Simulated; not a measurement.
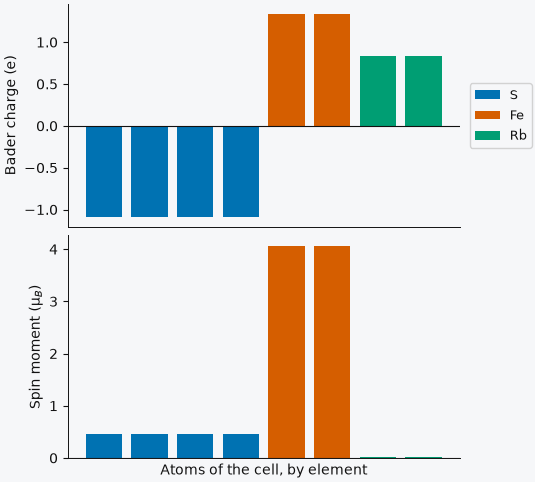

Bader charges of the atoms (positive: electrons lost), with their spin moments below.

System: RbFeS₂, space group C2/c (No. 15), 8 atoms in the cell.

```xyz
8
Lattice="3.6066 5.8551 0.0000 3.6066 -5.8551 0.0000 2.0345 0.0000 -5.0356" Properties=species:S:1:pos:R:3 pbc="T T T"
Fe    1.5259    0.0000   -3.7767
Fe    0.5086    0.0000   -1.2589
Rb    5.1324   -1.6980   -3.7767
Rb    4.1152    1.6980   -1.2589
S     3.3386    1.2062   -4.5320
S     6.9263    1.2062   -3.0213
S     5.9091   -1.2062   -0.5036
S     2.3213   -1.2062   -2.0142
```

Level of theory: DFT with r2SCAN, PAW plane waves, Ueff = 5.98 eV on Fe d, spin-polarised, 3×3×4 k mesh, cold smearing of 0.017 eV.

What are the charges by element?

The Bader charges are Fe +1.33 e, Rb +0.84 e and S −1.09 e. Summed over the cell, Fe gives up most (2.7 e) and S takes most (4.3 e).

Which atoms carry the moments, and how are they ordered?

The largest moments sit on Fe, up to 4.1 μB, all parallel; the cell's net moment is 10.0 μB.

This magnetic state lies 76 meV an atom above the lowest one found.

The run behind this (8 atoms in its input) took 97 s on one thread (processor not recorded). The program was a development build.
